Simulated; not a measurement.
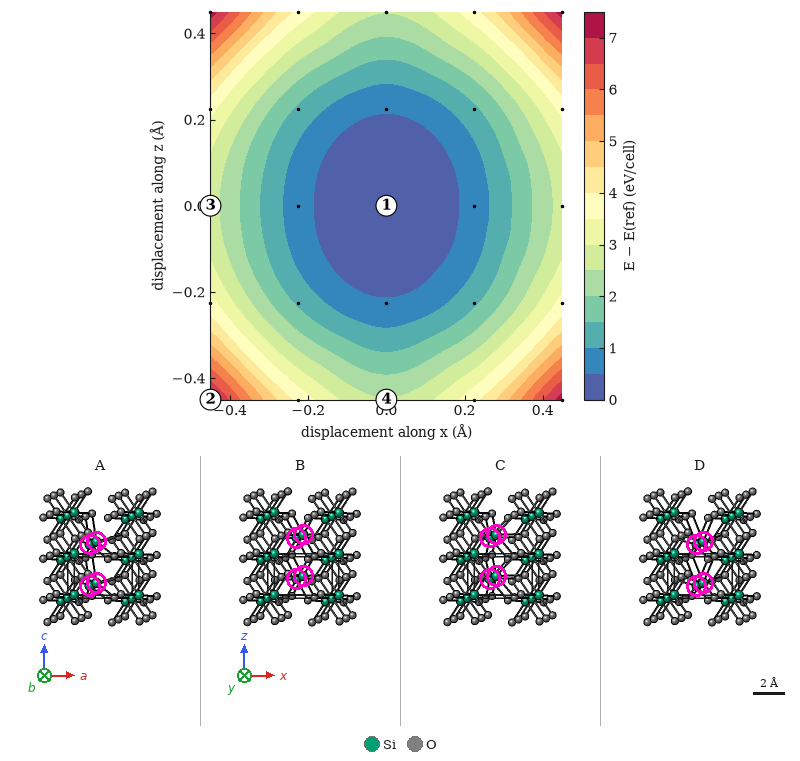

A scan of solid SiO2 (P4_2/mnm): a Si atom (one in each cell of 6 atoms) is moved over the plane of the Cartesian directions x and z, all else fixed. The map is interpolated between the computed points (dots). The frames are shuffled; each belongs to one numbered point. A ball-and-stick model of the cell of the calculation, repeated 1 × 2 × 2 with one cell outlined, seen nearly along the normal of the scanned plane. The ringed atoms are those of the scanned coordinates.

Theory: DFT PBE, scalar-relativistic, plane waves, PAW. (plane-wave cutoff 420 eV; k-point mesh 6 × 6 × 8; occupations gaussian; smearing width 0.05 eV; no spin polarisation). Energies (free energies at the smearing named) are counted from the relaxed crystal.

Which frame belongs to which numbered point?

Answer. Point 1 is frame B, at (0.000, 0.000) and 0.00 eV/cell; 2 is frame A, at (−0.450, −0.450) and 7.24 eV/cell; 3 is frame C, at (−0.450, 0.000) and 2.71 eV/cell; 4 is frame D, at (0.000, −0.450) and 2.52 eV/cell. In pairs of (displacement along x (Å); displacement along z (Å)): the lowest computed point lies at (0.000, 0.000) (0.00 eV/cell), the highest at (−0.450, −0.450), (0.450, 0.450), (0.450, −0.450), (−0.450, 0.450) (7.24 eV/cell).  Over the ranges scanned the energy rises by about as much along both axes.

Run times: 9 of the runs behind this (PBE single point; inputs of 6 atoms) needed 1 to 10 s of wall time each (median 2.1 s), on 1 to 2 threads of AMD EPYC 7571 or AMD EPYC 9R45 (Zen 5). Launch command of the longest: `dft run input.yaml --threads 1 --pin off --max-ram 2560MiB --backend cpu --events-out ev --progress --plain --runs-dir out`. The hosts were shared, so the times are rough. The program was a development build.
